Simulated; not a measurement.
```
CELL_PARAMETERS angstrom
0.00000 5.03204 0.00000
0.00000 0.00000 5.03204
5.03204 0.00000 0.00000
ATOMIC_POSITIONS crystal
W 0.00000 0.50000 0.99489
W 0.50000 0.00000 0.49489
W 0.50000 0.75000 0.99063
W 0.50000 0.25000 0.99063
W 0.00000 0.00000 0.27385
W 0.00000 0.00000 0.77385
W 0.75000 0.50000 0.49063
W 0.25000 0.50000 0.49063
```

Space group P4₂mc; not relaxed (largest force 0.8 eV/Å).

All numbers below come from DFT PBEsol, scalar-relativistic, plane waves, PAW.

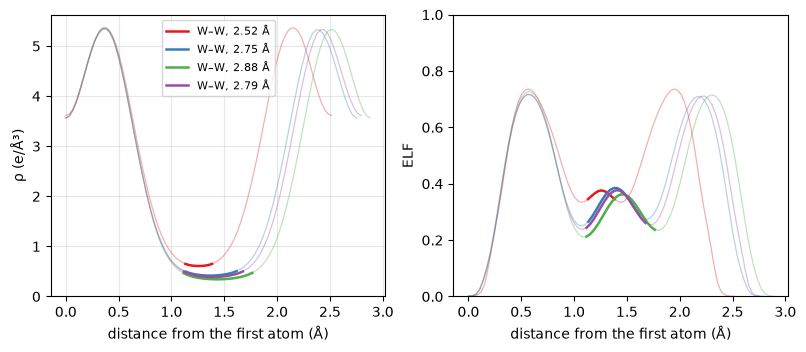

W. Valence charge density (pseudo) and electron localisation function along straight lines between neighbouring atoms. Thin, pale parts lie inside the atomic spheres.

In a PAW calculation such maps are meaningful between the atoms, not at the nuclei.

What can be read from the curves?

W–W (2.52 Å): ρ is about 0.61 e/Å³ halfway; the ELF is about 0.40 at the midpoint.
W–W (2.75 Å): ρ is about 0.42 e/Å³ halfway; the ELF is about 0.40 at the midpoint.
W–W (2.88 Å): ρ at the midpoint is about 0.34 e/Å³; the ELF is about 0.35 at the midpoint.
W–W (2.79 Å): ρ at the midpoint is about 0.39 e/Å³; the ELF is about 0.40 at the midpoint.

The PBEsol single point behind this (8 atoms in its input) needed 33 s on 2 threads of Arm Neoverse V2, with a peak memory of 0.68 GiB. Launch command: `dft run input.yaml --threads 2 --pin off --max-ram 5120MiB --backend cpu --events-out ev --progress --plain --runs-dir out`. The host was shared, and the program was a development build.
